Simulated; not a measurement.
**Run report: B32HN31, geometry relaxation (part 4 of 4)**

B32HN31 (defect cell, 64 atoms in the cell); DFT PBE, scalar-relativistic, plane waves, PAW; cutoff 420 eV, 3×3×3 k-mesh, Gaussian smearing of 0.05 eV, collinear spins. The structure derives from a Materials Project entry. The run did not end well.

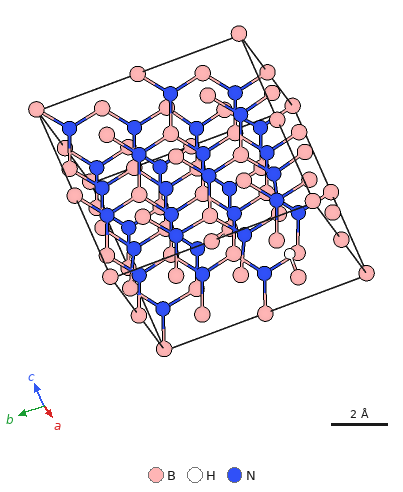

Figure 1. The geometry at step 20 of the log (ball-and-stick view of the cell of the calculation, seen at an oblique angle).

Trajectory as extended XYZ, continued
```
64
Lattice="-5.0045 -2.8893 6.7459 5.0045 -2.8893 6.7459 0.0000 5.7787 6.7459" Properties=species:S:1:pos:R:3:forces:R:3 step=14 energy=-16980.36893
B    -2.5013   -1.4536   13.4347   -0.1301   0.0651  -0.0612
B     2.4906    0.0059   10.0569   -0.0538  -0.0102  -0.0039
B     1.2392    2.1736   10.0753   -0.0456   0.0165   0.0776
B    -0.0136    0.0042   10.0618    0.0265   0.0210  -0.0972
B     0.0004   -1.4286   13.4175   -0.3002   0.2173  -0.0383
B    -0.0114   -2.8837   16.8602   -0.1599   0.0654  -0.0214
B    -0.0010    1.4438    6.6078    0.0474  -0.0308   0.0598
B    -1.2431    0.7071   13.4357   -0.0580   0.0978  -0.6180
B    -1.2624   -0.7152   16.8266   -0.0388   0.0181   0.1316
B     3.7720    0.7379   13.4051    0.1837  -0.0716   0.0241
B    -2.5135    1.4520   16.9353   -0.0364   0.1653   0.1733
B     2.5233    2.8950   13.4689   -0.0856  -0.0634   0.0703
B     1.2508   -0.7251    6.7444   -0.0607  -0.0110   0.0876
B     2.5126   -1.4123   13.3953    0.1802  -0.3575  -0.3677
B    -2.5165    0.0037   10.0867    0.1580   0.0455   0.1933
B     1.2616    0.7315   13.3730   -0.0844   0.0814   0.0893
B     1.2408   -0.7160   16.8308   -0.0122   0.0703  -0.0707
B    -3.7432    0.7189   13.4431    0.0529  -0.0837  -0.0374
B     0.0082    2.8716   13.5253   -0.1720   0.2042  -0.3305
B    -0.0116    1.4512   16.8477    0.0418   0.0110   0.2861
B     0.0341    0.0048   20.3197    0.2766  -0.3475  -0.1818
B    -0.0111    4.3401   10.1361   -0.0192  -0.0270   0.0228
B    -1.2645   -2.1620   10.1687   -0.1189  -0.0972  -0.0597
B    -1.2311   -3.6090   13.5404   -0.3737   0.1479  -0.1355
B     3.7423   -2.1607   10.1291   -0.0929  -0.1001   0.0392
B    -1.2642    2.1732   10.0864    0.0861   0.0272  -0.1997
B     2.4912    1.4510   16.8160    0.0317   0.1071   0.7723
B    -2.4659    2.8162   13.7731   -0.1986   0.1051   1.4303
B     1.2392   -2.1619   10.1140    0.0752  -0.0430  -0.1400
B     1.2297   -3.5218   13.7040    1.3826   0.4883  -3.1407
B    -3.7653   -2.1602   10.2337    0.1211  -0.2619  -0.2107
B    -1.2409   -0.6979    6.6423   -1.4604   0.9153  -1.1705
H    -2.4610   -1.8204    7.4709    0.0539  -2.2224   1.5082
N    -2.5131   -2.8824   10.3153   -0.0202  -0.0989  -0.3397
N    -3.7674   -0.7175   10.1632    0.0892   0.0769  -0.1885
N    -0.0106    0.0060    3.4197    0.0157   0.0466   0.0323
N    -0.0177   -1.4477    6.7987   -0.4110  -0.2213  -0.2271
N    -0.0130   -2.8829   10.1267    0.0177  -0.0375  -0.0292
N     0.0396   -4.3209   13.6041    0.5549   0.0240   0.6331
N    -1.2624    0.7169    6.5292    0.6814   0.7953   0.8882
N    -1.2645   -0.7207   10.0662   -0.0994   0.1006   0.1601
N    -1.2465   -2.1680   13.4542    0.3293  -0.0595   0.1848
N    -2.5138    1.4490   10.0532   -0.0595  -0.0369   0.1162
N    -2.4969   -0.0138   13.4328    0.0474  -0.0484   0.0997
N    -3.7247    2.1551   13.5622   -0.6621   0.1340  -0.2536
N     2.5123   -1.4434    6.7691    0.1691   0.1081  -0.0070
N     2.4911   -2.8825   10.1462   -0.0226   0.0118  -0.5362
N     1.2467    0.7138    6.6700    0.0228   0.0610   0.0368
N     1.2388   -0.7175   10.0491    0.0243   0.0453   0.1855
N     1.2574   -2.1256   13.4587   -0.2994  -0.2391   1.0199
N     0.0101    2.8855    6.6316   -0.1255   0.2358   0.0466
N    -0.0124    1.4499   10.0672    0.0057  -0.0132  -0.0276
N     0.0084    0.0062   13.3163    0.1335  -0.0734   0.3992
N    -0.0116   -1.4383   16.8394    0.0232  -0.0421  -0.0999
N    -1.2611    3.6176   10.0911   -0.0193  -0.0317  -0.1513
N    -1.2323    2.1389   13.4915    0.3325   0.2877   0.1094
N    -1.2632    0.7290   16.8783    0.0287  -0.0299  -0.1675
N     3.7415   -0.7167   10.0750    0.0732   0.0602   0.1278
N     2.4904    1.4514   10.0530    0.0414  -0.0346  -0.0004
N     2.5189    0.0204   13.3926   -0.0641   0.0237  -0.1179
N     1.2405    3.6177   10.1318    0.0043  -0.0010   0.0073
N     1.2655    2.1761   13.4260    0.1511  -0.1432   0.1565
N     1.2397    0.7292   16.8236   -0.0484  -0.0758  -0.2099
N     3.7839    2.1819   13.4606   -0.1300   0.0333   0.0729
64
Lattice="-5.0045 -2.8893 6.7459 5.0045 -2.8893 6.7459 0.0000 5.7787 6.7459" Properties=species:S:1:pos:R:3:forces:R:3 step=17 energy=-16982.37917
B    -2.4982   -1.4449   13.4284   -0.0200   0.0203   0.0098
B     2.4917    0.0016   10.0443    0.0138   0.0196   0.0631
B     1.2403    2.1705   10.0857    0.0056   0.0178   0.0038
B    -0.0126    0.0002   10.0541    0.0031   0.0067   0.0483
B     0.0058   -1.4277   13.4052    0.1280   0.1521   0.0147
B    -0.0090   -2.8883   16.8370   -0.0191   0.0140   0.0166
B     0.0039    1.4590    6.6140   -0.1067   0.1242   0.0890
B    -1.2492    0.7268   13.3881    0.0162   0.1007   0.1101
B    -1.2617   -0.7186   16.8257    0.0052   0.0156   0.0055
B     3.7701    0.7543   13.3898    0.0168   0.0282   0.0272
B    -2.5118    1.4492   16.9893   -0.0038  -0.0251  -0.1250
B     2.5144    2.9112   13.4678   -0.0278  -0.0862   0.0342
B     1.2272   -0.7114    6.7537   -0.1140  -0.2074  -0.1146
B     2.5095   -1.3944   13.3510    0.0345   0.2936   0.0673
B    -2.5137    0.0004   10.0975    0.0018   0.0241   0.0577
B     1.2536    0.7496   13.3712   -0.0090   0.1389   0.0738
B     1.2415   -0.7194   16.8026   -0.0059  -0.0154   0.0371
B    -3.7419    0.7316   13.4258    0.0569   0.0361   0.0241
B    -0.0161    2.8985   13.4995    0.0279  -0.0030  -0.1023
B    -0.0096    1.4467   16.8705   -0.0339  -0.0208  -0.0092
B     0.0414    0.0142   20.2745   -0.0765  -0.0595  -0.0865
B    -0.0108    4.3360   10.1628    0.0263  -0.0087  -0.0203
B    -1.2644   -2.1672   10.2051    0.0128   0.0017  -0.0695
B    -1.2126   -3.5984   13.5123   -0.0069  -0.2069  -0.0558
B     3.7434   -2.1654   10.1315    0.0273   0.0087  -0.0766
B    -1.2625    2.1699   10.0665    0.0071  -0.0131   0.0031
B     2.4916    1.4473   16.8595    0.0072  -0.0221  -0.1622
B    -2.4782    2.8333   13.8831   -0.1082  -0.0683   0.2193
B     1.2410   -2.1660   10.0989   -0.0355   0.0228  -0.0305
B     1.3613   -3.5672   13.3692    0.3765   0.1948  -0.0761
B    -3.7610   -2.1662   10.2494   -0.0158  -0.0155  -0.0910
B    -1.3352   -0.6794    6.5949   -0.7368   0.0277  -0.1993
H    -2.4544   -2.1016    7.9784   -0.0126  -0.4556   0.3207
N    -2.5109   -2.8881   10.3513   -0.0062  -0.0390  -0.1290
N    -3.7639   -0.7223   10.1555    0.0383  -0.0015  -0.0409
N    -0.0099    0.0022    3.4497    0.0087   0.0092  -0.0059
N    -0.0748   -1.4264    6.7613   -0.1028   0.2171  -0.3724
N    -0.0112   -2.8875   10.1437    0.0062   0.0216   0.0300
N     0.0838   -4.3136   13.5213    0.5270   0.3384  -0.3694
N    -1.2642    0.7515    6.5706    0.3530  -0.1573   0.1955
N    -1.2636   -0.7242   10.0914   -0.0022   0.0081   0.1364
N    -1.2357   -2.1606   13.4530   -0.0317   0.0506   0.0278
N    -2.5129    1.4456   10.0448    0.0053  -0.0121   0.0272
N    -2.4966   -0.0031   13.4181    0.0188  -0.0996  -0.0835
N    -3.7303    2.1676   13.5587   -0.1459   0.0684   0.0276
N     2.5090   -1.4275    6.7754    0.0332   0.2422   0.0419
N     2.4922   -2.8859   10.1148   -0.0117  -0.0277  -0.0597
N     1.2430    0.7256    6.6756    0.1580   0.0688   0.0929
N     1.2402   -0.7210   10.0497   -0.0013  -0.0032   0.0058
N     1.2767   -2.1257   13.4187   -0.2484  -0.6869  -0.1770
N     0.0085    2.9051    6.6107   -0.0396  -0.0007   0.0517
N    -0.0110    1.4465   10.0547   -0.0030  -0.0096  -0.0614
N     0.0074    0.0165   13.3263    0.0014  -0.1022   0.1451
N    -0.0100   -1.4422   16.8068   -0.0078  -0.0224  -0.0564
N    -1.2607    3.6143   10.0952   -0.0290   0.0036   0.0791
N    -1.2482    2.1630   13.5049    0.0843   0.0756   0.0901
N    -1.2621    0.7257   16.8895   -0.0025  -0.0089   0.0583
N     3.7436   -0.7210   10.0709   -0.0017   0.0151   0.0506
N     2.4917    1.4476   10.0455   -0.0031  -0.0252   0.0529
N     2.5130    0.0404   13.3671   -0.0231  -0.0058  -0.0596
N     1.2416    3.6143   10.1666   -0.0043  -0.0069   0.0526
N     1.2524    2.1959   13.4284   -0.0017   0.0134   0.0478
N     1.2401    0.7249   16.8072    0.0329   0.0208   0.1428
N     3.7772    2.1982   13.4484   -0.0355   0.0165   0.0529
64
Lattice="-5.0045 -2.8893 6.7459 5.0045 -2.8893 6.7459 0.0000 5.7787 6.7459" Properties=species:S:1:pos:R:3:forces:R:3 step=20 energy=-16982.58740
B    -2.4954   -1.4283   13.4440   -0.0173   0.0333  -0.0091
B     2.4960   -0.0303   10.0679    0.0004  -0.0112   0.0079
B     1.2446    2.1360   10.1106   -0.0160   0.0188   0.0053
B    -0.0079   -0.0318   10.1031   -0.0108   0.0015  -0.0125
B     0.0180   -1.3969   13.4048   -0.0284   0.0008  -0.0130
B    -0.0047   -2.9210   16.8478    0.0150   0.0016  -0.0215
B    -0.0077    1.4877    6.6596   -0.0127   0.0315   0.0267
B    -1.2487    0.7479   13.4808    0.0541  -0.0761  -0.0834
B    -1.2566   -0.7533   16.8531    0.0116   0.0100   0.0204
B     3.7718    0.8045   13.4296   -0.0131   0.0300   0.0284
B    -2.5084    1.4110   16.9709   -0.0074   0.0589  -0.0580
B     2.5085    2.9587   13.4223    0.0431   0.0153  -0.0019
B     1.1970   -0.6841    6.6556    0.0340   0.0205  -0.0416
B     2.5076   -1.3288   13.3751    0.0759  -0.0808   0.0094
B    -2.5082   -0.0309   10.1427   -0.0012  -0.0175   0.0269
B     1.2454    0.8066   13.4320    0.0504  -0.0411   0.0112
B     1.2460   -0.7521   16.8431   -0.0052  -0.0029   0.0260
B    -3.7430    0.7437   13.4731   -0.1306   0.1992   0.0103
B    -0.0397    2.9489   13.4677    0.1199   0.0659  -0.0926
B    -0.0060    1.4143   16.8803   -0.0025  -0.0116  -0.0312
B     0.0512    0.0619   20.2147    0.1713  -0.0379  -0.1277
B    -0.0066    4.3032   10.1383    0.0115   0.0148  -0.0594
B    -1.2597   -2.2007   10.2058   -0.0306  -0.0234   0.0589
B    -1.1824   -3.5730   13.3979    0.0342  -0.0079  -0.0179
B     3.7482   -2.1971   10.0813    0.0082  -0.0289   0.0050
B    -1.2581    2.1370   10.1003    0.0009  -0.0013   0.0096
B     2.4961    1.4143   16.8223   -0.0047   0.0141   0.1029
B    -2.4837    2.8222   13.9221   -0.6810   0.0965   0.4697
B     1.2429   -2.1972   10.0790    0.0225  -0.0198   0.0032
B     1.4535   -3.5140   13.2935   -0.1686  -0.4161  -0.2233
B    -3.7573   -2.2003   10.2096    0.0091  -0.0389   0.0146
B    -1.4456   -0.6425    6.5350    0.2275   0.1320   0.0422
H    -2.5220   -2.1497    8.0545    0.1432   0.0426  -0.1228
N    -2.5085   -2.9263   10.3146    0.0050   0.0447  -0.0452
N    -3.7587   -0.7551   10.1527    0.0122   0.0103  -0.0064
N    -0.0052   -0.0298    3.3910   -0.0069  -0.0104   0.0140
N    -0.1323   -1.3810    6.6050    0.0786  -0.0896   0.0892
N    -0.0078   -2.9191   10.1330    0.0123  -0.0163  -0.0027
N     0.1516   -4.2685   13.3468   -0.2899   0.0263   0.1887
N    -1.2761    0.7885    6.6162   -0.0799   0.0589  -0.0192
N    -1.2581   -0.7554   10.1567   -0.0095   0.0218  -0.0381
N    -1.2244   -2.1339   13.4204   -0.0097   0.0391  -0.0028
N    -2.5083    1.4134   10.1034    0.0021   0.0082  -0.0331
N    -2.4960    0.0136   13.4749    0.0647   0.0009   0.0340
N    -3.7415    2.1840   13.5758    0.2299  -0.0529  -0.0886
N     2.5102   -1.3792    6.6745   -0.0251  -0.1070  -0.0214
N     2.4958   -2.9186   10.0535   -0.0041  -0.0010  -0.0146
N     1.2376    0.7551    6.6755    0.0109   0.0092  -0.0087
N     1.2440   -0.7525   10.0670   -0.0001  -0.0020   0.0119
N     1.2853   -2.0943   13.3507    0.0618   0.2368   0.1097
N    -0.0007    2.9345    6.6741    0.0126  -0.0430  -0.0153
N    -0.0071    1.4136   10.0930    0.0040  -0.0009  -0.0040
N     0.0121    0.0479   13.4228   -0.0205   0.0286   0.0149
N    -0.0050   -1.4758   16.8332   -0.0039   0.0046  -0.0021
N    -1.2576    3.5817   10.0933    0.0095  -0.0110  -0.0338
N    -1.2489    2.1844   13.5784    0.1330  -0.0854  -0.1108
N    -1.2569    0.6905   16.8999    0.0052  -0.0026   0.0199
N     3.7480   -0.7525   10.0700   -0.0062   0.0016   0.0009
N     2.4962    1.4136   10.0909    0.0003   0.0055  -0.0270
N     2.5084    0.1004   13.4203   -0.0164  -0.0031  -0.0121
N     1.2444    3.5800   10.1562    0.0038  -0.0180   0.0365
N     1.2396    2.2516   13.4320   -0.0250  -0.0098   0.0289
N     1.2452    0.6925   16.8383   -0.0114  -0.0106  -0.0592
N     3.7782    2.2511   13.4308   -0.0400  -0.0047   0.0334
64
Lattice="-5.0045 -2.8893 6.7459 5.0045 -2.8893 6.7459 0.0000 5.7787 6.7459" Properties=species:S:1:pos:R:3:forces:R:3 step=23 energy=-16982.61776 accepted=F
B    -2.5021   -1.4196   13.4426    0.0002  -0.0063  -0.0011
B     2.5017   -0.0336   10.0689    0.0003  -0.0020  -0.0005
B     1.2501    2.1337   10.1047   -0.0012   0.0001   0.0008
B    -0.0021   -0.0345   10.1007   -0.0012  -0.0034  -0.0037
B     0.0108   -1.3952   13.4102    0.0114  -0.0022  -0.0035
B     0.0010   -2.9239   16.8457    0.0005  -0.0026  -0.0005
B    -0.0104    1.4942    6.6648   -0.0133  -0.0014  -0.0022
B    -1.2532    0.7534   13.4784    0.0074  -0.0083  -0.0029
B    -1.2514   -0.7557   16.8500    0.0021   0.0004   0.0008
B     3.7635    0.8034   13.4394   -0.0023  -0.0026  -0.0033
B    -2.5029    1.4102   16.9592    0.0002   0.0133  -0.0077
B     2.5025    2.9572   13.4236   -0.0009   0.0026  -0.0011
B     1.1972   -0.6803    6.6537    0.0037  -0.0004   0.0022
B     2.5025   -1.3348   13.3868   -0.0024  -0.0024  -0.0035
B    -2.5028   -0.0336   10.1415   -0.0007  -0.0095  -0.0077
B     1.2414    0.8034   13.4392    0.0046  -0.0043  -0.0029
B     1.2513   -0.7555   16.8382   -0.0033   0.0039   0.0028
B    -3.7507    0.7536   13.4786   -0.0099  -0.0112  -0.0021
B    -0.0422    2.9494   13.4665   -0.0058   0.0190   0.0077
B    -0.0006    1.4108   16.8719   -0.0026   0.0014  -0.0017
B     0.0428    0.0602   20.2123    0.0032   0.0187   0.0084
B    -0.0006    4.3002   10.1269    0.0026   0.0024  -0.0036
B    -1.2536   -2.2030   10.2055   -0.0033  -0.0028  -0.0077
B    -1.1971   -3.5695   13.3994    0.0001  -0.0033   0.0033
B     3.7539   -2.2009   10.0817   -0.0011  -0.0017   0.0011
B    -1.2525    2.1339   10.0930    0.0026   0.0044   0.0016
B     2.5016    1.4111   16.8245    0.0005   0.0019   0.0081
B    -2.5018    2.8226   13.9509   -0.0047   0.2161   0.0794
B     1.2493   -2.2008   10.0816    0.0023  -0.0017   0.0008
B     1.4260   -3.5239   13.2808    0.0661  -0.0516   0.0036
B    -3.7521   -2.2030   10.2055    0.0029  -0.0048  -0.0071
B    -1.4258   -0.6346    6.5350   -0.0647  -0.0512   0.0046
H    -2.5014   -2.1128    8.0481   -0.0010  -0.0791  -0.0618
N    -2.5028   -2.9274   10.3017   -0.0001  -0.0115   0.0141
N    -3.7530   -0.7576   10.1522   -0.0030   0.0031   0.0018
N     0.0006   -0.0331    3.3869   -0.0030  -0.0040   0.0075
N    -0.1262   -1.3801    6.6143    0.0496   0.0012  -0.0081
N    -0.0018   -2.9225   10.1322    0.0030  -0.0048   0.0082
N     0.1265   -4.2693   13.3604   -0.0501  -0.0006  -0.0101
N    -1.2781    0.7933    6.6213    0.0300   0.0197  -0.0069
N    -1.2525   -0.7576   10.1527    0.0011   0.0013   0.0020
N    -1.2336   -2.1291   13.4184   -0.0074  -0.0019  -0.0022
N    -2.5028    1.4108   10.0973   -0.0003  -0.0055  -0.0057
N    -2.5020    0.0213   13.4795   -0.0014   0.0110  -0.0032
N    -3.7462    2.1907   13.5812   -0.0032  -0.0385   0.0094
N     2.5024   -1.3812    6.6711    0.0004   0.0027  -0.0030
N     2.5016   -2.9220   10.0556    0.0008  -0.0043   0.0003
N     1.2339    0.7602    6.6729    0.0079  -0.0019  -0.0026
N     1.2498   -0.7558   10.0710   -0.0013   0.0008   0.0004
N     1.2785   -2.0961   13.3663   -0.0273   0.0237  -0.0041
N    -0.0052    2.9394    6.6801    0.0014  -0.0033  -0.0035
N    -0.0013    1.4108   10.0865   -0.0011   0.0011   0.0007
N     0.0057    0.0499   13.4254   -0.0006  -0.0021  -0.0019
N     0.0001   -1.4786   16.8314    0.0023   0.0006   0.0004
N    -1.2516    3.5784   10.0832    0.0007   0.0021   0.0012
N    -1.2576    2.1905   13.5813    0.0079  -0.0408   0.0064
N    -1.2517    0.6881   16.8943    0.0034   0.0022   0.0000
N     3.7535   -0.7558   10.0707    0.0018   0.0009  -0.0003
N     2.5016    1.4109   10.0856    0.0001   0.0005  -0.0011
N     2.5025    0.0958   13.4313   -0.0004   0.0089   0.0020
N     1.2505    3.5775   10.1492   -0.0023   0.0027  -0.0008
N     1.2345    2.2488   13.4356    0.0043   0.0014  -0.0017
N     1.2504    0.6890   16.8284   -0.0025   0.0022   0.0007
N     3.7705    2.2488   13.4354   -0.0032   0.0019  -0.0006
```

Outcome

- outcome: stopped at the time limit
- hardware: 4 threads of Arm Neoverse N1, 98 GiB of memory available, shared host
- wall time: 74 min (CPU time 4.7 h)
- peak memory: 3.8 GiB

What went wrong

The run was cut off by its time limit, so the output is incomplete. Warnings of the run: a screening estimate came out negative during mixing; some starting moments were not kept.
